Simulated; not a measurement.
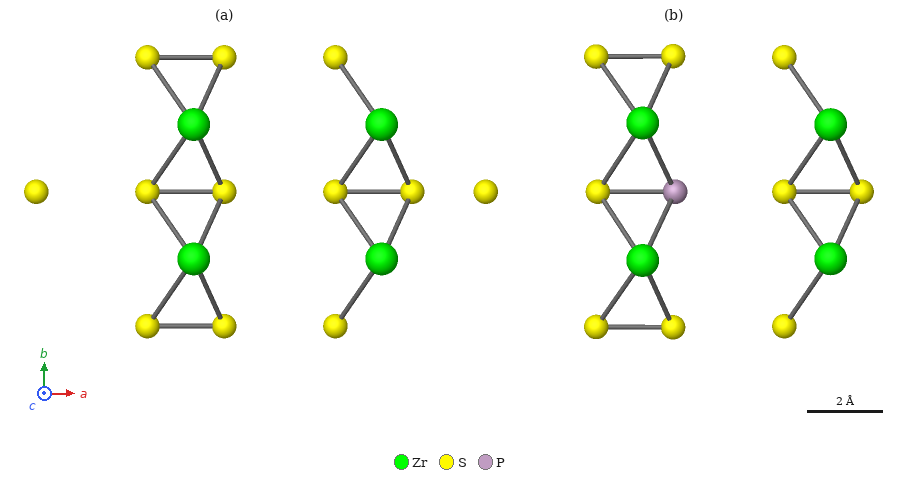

Left: perfect ZrS3. Right: the same region with one point defect, after relaxing the atoms in a supercell of 48 sites. The picture is a ball-and-stick view of the atoms within 5.4 Å of one point, in a slice 4.2 Å thick across the line of sight, seen along the c axis.

Theory: DFT PBE+D3(BJ), scalar-relativistic, plane waves, PAW. Set-up: plane-wave cutoff 420 eV; k-point mesh 2 × 2 × 2; occupations gaussian; smearing width 0.01 eV; mesh shifted by (0.5, 0.5, 0.5); collinear spin. The cell is small and the k-mesh coarse, so the numbers are rough. The axes drawn are those of the host's conventional cell.

What kind of defect was made?

Answer. A sulfur atom is replaced by phosphorus.

The charge state of the cell is 0.

What does the relaxation do around it?

Answer. In the host the S atom has 1 S at 2.08 Å; the P atom ends with 1 S at 2.10 Å. Of the host's atoms, a sulfur atom moves furthest from its site, by 0.04 Å. The cell's net moment is 1.00 μB. Relaxing the atoms from the host's sites lowers the energy by 0.04 eV. At a tolerance of 0.02 Å the relaxed supercell has space group Pm.

Wall-clock times with 48 atoms in the input, where recorded: PBE+D3(BJ) single point, 26 s on 4 threads of Arm Neoverse N1; PBE+D3(BJ) relaxation, 2.1 min on 4 threads of Intel Xeon 6975P-C (Granite Rapids). Each time covers all that its run computed. The machines were shared with other jobs. The program was a development build.
